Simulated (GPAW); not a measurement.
# PtS (P4_2/mmc) in GPAW: reference runs

Aim: a first look at PtS with PBEsol, on the cell as given.

Program: GPAW 26.7.0. These are calculated values, not measurements. Logs are shortened: lines on timing, memory, paths and dates and some standing lists are left out, and cuts for length are marked. The log counts tension as positive stress, the text compression.

**1. The crystal as given**

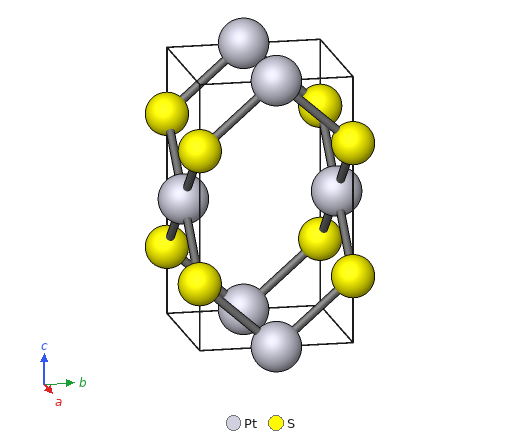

The structure, seen slightly off an axis (platinum light grey, sulfur yellow).

The cell comes from a database or a generator and needn't be the stable form of this composition.

**2. Single point, PBEsol**

File run.py:

```python
from ase import Atoms
from ase.dft.bandgap import bandgap
from ase.io import write
from ase.units import GPa
from gpaw import GPAW, PW, setup_paths

setup_paths.insert(0, '.')

atoms = Atoms(['Pt', 'Pt', 'S', 'S'],
              cell=[[3.49446173, 0.0, 0.0],
                    [0.0, 3.49446173, 0.0],
                    [0.0, 0.0, 6.11629389]],
              scaled_positions=[[0.0, 0.5, 0.0],
                                [0.5, 0.0, 0.5],
                                [0.0, 0.0, 0.25],
                                [0.0, 0.0, 0.75]],
              pbc=True)

calc = GPAW(mode=PW(600),
            xc='PBEsol',
            kpts={'size': (8, 8, 5), 'gamma': True},
            occupations={'name': 'fermi-dirac', 'width': 0.05},
            nbands=39,
            convergence={'density': 1e-05, 'energy': 1e-05},
            maxiter=150,
            txt='gpaw.txt')
atoms.calc = calc
energy = atoms.get_potential_energy()
forces = atoms.get_forces()
stress = atoms.get_stress()
calc.write('gs.gpw')
write('result.traj', atoms)
print(f'Energy: {energy:.6f} eV')
print('Forces (eV/A):')
print(forces.round(4))
print('Stress (GPa):', (stress / GPa).round(3))
print('Fermi level:', round(calc.get_fermi_level(), 4), 'eV')
print(f'Gap: {bandgap(calc)[0]:.4f} eV, direct: {bandgap(calc, direct=True)[0]:.4f} eV')
```

Potentials or basis: PAW data sets generated in the run's folder for this functional, pw.

Command:

```bash
gpaw-setup -f PBEsol Pt S
OMP_NUM_THREADS=1 python run.py
```

gpaw.txt:

```text
__  _  _
 | _ |_)|_||  |
 |__||  | ||/\| - 26.7.0

Input parameters:
  mode=PW(ecut=600.0),
  convergence={'density': 1e-05, 'energy': 1e-05},
  kpts=MonkhorstPack(size=(8, 8, 5), gamma=True),
  maxiter=150,
  nbands=39,
  occupations=Occupations(name='fermi-dirac', width=0.05),
  xc=XC(name='PBEsol')

Diagonalizing LCAO Hamiltonian
Converting LCAO to pw mode
   .--------.
  /|        |
 * |        |
 | |        |
 S |        |
 | |        |
 | | Pt     |
 | |        |
 S .--------.
 |Pt       /
 *--------*

Atoms  # Å, Bohr magnetons
|   | symbol |        x |        y |        z |    initial magnetic moments |
|---|--------|----------|----------|----------|-----------------------------|
| 0 |     Pt | 0.000000 | 1.747231 | 0.000000 | ( 0.0000,  0.0000,  0.0000) |
| 1 |     Pt | 1.747231 | 0.000000 | 3.058147 | ( 0.0000,  0.0000,  0.0000) |
| 2 |      S | 0.000000 | 0.000000 | 1.529073 | ( 0.0000,  0.0000,  0.0000) |
| 3 |      S | 0.000000 | 0.000000 | 4.587220 | ( 0.0000,  0.0000,  0.0000) |

Unit cell  # Å
| periodic |        x |        y |        z |  lengths |    angles |
|----------|----------|----------|----------|----------|-----------|
|      yes | 3.494462 | 0.000000 | 0.000000 | 3.494462 | 90.000000 |
|      yes | 0.000000 | 3.494462 | 0.000000 | 3.494462 | 90.000000 |
|      yes | 0.000000 | 0.000000 | 6.116294 | 6.116294 | 90.000000 |

Number of symmetries: 8
Symmetry operations  # r_c * U_cc + t_c -> r_c
|   | kind |            matrix            |
|---|------|------------------------------|
| 0 |  E   |  1, 0, 0,  0, 1, 0,  0, 0, 1 |
| 1 |  σ   |  1, 0, 0,  0, 1, 0,  0, 0,-1 |
| 2 |  σ   |  1, 0, 0,  0,-1, 0,  0, 0, 1 |
| 3 |  C2  |  1, 0, 0,  0,-1, 0,  0, 0,-1 |
| 4 |  σ   | -1, 0, 0,  0, 1, 0,  0, 0, 1 |
| 5 |  C2  | -1, 0, 0,  0, 1, 0,  0, 0,-1 |
| 6 |  C2  | -1, 0, 0,  0,-1, 0,  0, 0, 1 |
| 7 |  i   | -1, 0, 0,  0,-1, 0,  0, 0,-1 |

BZ-sampling:
  Number of BZ points: 320
  Number of IBZ points: 75

  Monkhorst-Pack size: [8, 8, 5]
  Monkhorst-Pack shift: [0.0625, 0.0625, 0.0]

K-points  # in reciprocal-cell coordinates
|     |                                coordinates |     weight |
|-----|--------------------------------------------|------------|
|   0 | (  0.00000000,   0.00000000,   0.00000000) | 0.00312500 |
|   1 | (  0.00000000,   0.00000000,   0.20000000) | 0.00625000 |
|   2 | (  0.00000000,   0.00000000,   0.40000000) | 0.00625000 |
|   3 | (  0.00000000,   0.12500000,   0.00000000) | 0.00625000 |
|   4 | (  0.00000000,   0.12500000,   0.20000000) | 0.01250000 |
|   5 | (  0.00000000,   0.12500000,   0.40000000) | 0.01250000 |
|   6 | (  0.00000000,   0.25000000,   0.00000000) | 0.00625000 |
|   7 | (  0.00000000,   0.25000000,   0.20000000) | 0.01250000 |
|   8 | (  0.00000000,   0.25000000,   0.40000000) | 0.01250000 |
|   9 | (  0.00000000,   0.37500000,   0.00000000) | 0.00625000 |
| ... |                                            |            |
|  74 | (  0.50000000,   0.50000000,   0.40000000) | 0.00625000 |

Plane wave coefficients: 2524
Cutoff: 600.0 eV

Spin-components: 1 (collinear spins)
Bands:           39
Projectors:      22
Spin-degeneracy: 2
Datatype:        complex128

Parallelization:
  kpt:    1
  domain: 1
  band:   1

Density:
  Valence electrons: 44.0
  Components: 1
  Grid points: [20 20 35]
  Charge: 0.0  # |e|

Potential:
  Grid points: [20 20 35]

species:
  Pt:
    name:    Platinum
    Z:       78.0
    valence: 16
    core:    62
    charge:  0.0  # [|e|]
    compensation charges:
      type: gauss
      rc: 0.41  # [Å]
      lmax: 2
    cutoffs:
      filter: 2.26  # [Å]
      core: 2.26  # [Å]
    projectors
    | kind |    occ | energy [eV] | rcut [Å] |
    |------|--------|-------------|----------|
    |   6s |  1.000 |      -5.666 |    1.307 |
    |   5p |  6.000 |     -56.073 |    1.371 |
    |   6p |  0.000 |      -0.783 |    1.371 |
    |   5d |  9.000 |      -6.179 |    1.307 |
    |    s |        |      21.545 |    1.307 |
    |    d |        |      21.032 |    1.307 |

    Using partial waves for Pt as LCAO basis

  S:
    name:    Sulfur
    Z:       16.0
    valence: 6
    core:    10
    charge:  0.0  # [|e|]
    compensation charges:
      type: gauss
      rc: 0.24  # [Å]
      lmax: 2
    cutoffs:
      filter: 1.77  # [Å]
      core: 1.66  # [Å]
    projectors
    | kind |    occ | energy [eV] | rcut [Å] |
    |------|--------|-------------|----------|
    |   3s |  2.000 |     -17.192 |    0.974 |
    |   3p |  4.000 |      -6.978 |    0.979 |
    |    s |        |      10.020 |    0.974 |
    |    p |        |      20.234 |    0.979 |
    |    d |        |       0.000 |    0.900 |

    Using partial waves for S as LCAO basis

Reference energy: -1022151.580662  # eV

eigensolver:
  PPCG
  Converge bands: occupied
  niter=2

density mixing:
  MSR1-Mixer
  Pratt-step length: 0.05
  Maximum mixing coefficient: 0.75
  Old densities: 10
  SVD Regularization: 0.005
  Good broyden scale: 1.0
  Trust region scale: 1.0
  Backstep threshold: 4.0
  History deletion threshold: 6.0
  Fourier metric: weight=20.0, sigma=0.015

occupation numbers:
  Fermi-Dirac:
    width: 0.0500  # eV

poisson solver:
  ecut: 4800.0  # eV

xc functional:
  name: PBEsol with 2 nearest neighbor stencil

convergence criteria:
- Maximum integral of absolute [dens]ity change: 1e-05 electrons / valence electron
- Maximum [total energy] change in last 3 cyles: 1e-05 eV / valence electron
- Maximum integral of absolute [eigenst]ate change: 4e-08 eV^2 / valence electron
maximum number of iterations: 150

SCF iterations
|iter     | |      energy | eigst |  dens |
|---------|-|-------------|-------|-------|
|iter:   1| |  -25.854256 | +0.63 |       |
|iter:   2| |  -26.023071 | -1.08 | -1.19 |
|iter:   3| |  -27.614048 | -0.85 | -1.20 |
|iter:   4| |  -25.118887 | -1.28 | -1.10 |
|iter:   5| |  -25.119881 | -2.66 | -1.84 |
|iter:   6| |  -25.073309 | -3.30 | -2.05 |
|iter:   7| |  -25.073054 | -4.21 | -2.63 |
|iter:   8| |  -25.073133c| -5.22 | -3.25 |
|iter:   9| |  -25.073158c| -5.84 | -3.69 |
|iter:  10| |  -25.073159c| -7.48c| -4.67 |
|iter:  11| |  -25.073159c| -7.85c| -4.94 |
|iter:  12| |  -25.073159c| -8.49c| -5.62c|

Converged in 12 steps
Energy contributions relative to reference atoms: (reference = -1022151.580662)

Energy contributions:
  Kinetic:          -9.710480
  Coulomb:           5.576358
  Zero:             -1.024925
  External:          0.000000
  Xc:              -19.913945
  Entropy:          -0.000334
  Spinorbit:         0.000000
  ----------------------------
  Free energy:     -25.073326
  Extrapolated:    -25.073159

dipole moment: (-34.338632, -34.338632, -20.990660)  # |e|*Ang

Fermi level: 7.445
Eigenvalues  # (at kpt = [0.000, 0.000, 0.000])
| band index |      eig [eV] | occ [0-2] |
|------------|---------------|-----------|
|          0 |       -45.614 |     2.000 |
|        ... |               |           |
|         14 |         4.508 |     2.000 |
|         15 |         4.508 |     2.000 |
|         16 |         5.045 |     2.000 |
|         17 |         5.045 |     2.000 |
|         18 |         5.079 |     2.000 |
|         19 |         5.324 |     2.000 |
[... 8 lines left out ...]
|         28 |        14.755 |     0.000 |
|         29 |        14.755 |     0.000 |
|        ... |               |           |
|         38 |        24.448 |     0.000 |

Gap: 0.342 eV
Transition (v -> c):
  (s=0, k=72, n=21, [0.50, 0.50, 0.00]) -> (s=0, k=72, n=22, [0.50, 0.50, 0.00])
No difference between direct/indirect transitions

Forces  # eV/Ang
|        x |       y |        z |
|----------|---------|----------|
| -0.00000 | 0.00000 |  0.00000 |  # Pt   0
|  0.00000 | 0.00000 |  0.00000 |  # Pt   1
|  0.00000 | 0.00000 |  0.00001 |  # S    2
|  0.00000 | 0.00000 | -0.00001 |  # S    3

Stress tensor  # eV/Ang^3
|        x |        y |        z |
|----------|----------|----------|
| 0.015163 | 0.000000 | 0.000000 |
| 0.000000 | 0.015163 | 0.000000 |
| 0.000000 | 0.000000 | 0.022739 |

# Writing to gs.gpw (mode='')
```

stdout:

```text
Energy: -25.073159 eV
Forces (eV/A):
[[-0.  0.  0.]
 [ 0.  0.  0.]
 [ 0.  0.  0.]
 [ 0.  0. -0.]]
Stress (GPa): [2.429 2.429 3.643 0.    0.    0.   ]
Fermi level: 7.4449 eV
Gap: 0.3421 eV, direct: 0.3421 eV
```

Run time: 2.3 min. Hardware: 1 thread of Arm Neoverse V1, shared host; peak memory 0.31 GiB.

Results:

```yaml
Free_energy: -25.0733 eV
Pressure: -2.8 GPa
Band_gap_on_the_k_mesh: 0.34 eV, direct
```

Caveat: spin-orbit coupling is left out, which moves the levels of the heavy elements; an odd mesh through Γ misses points on the zone boundary, where band edges often lie.
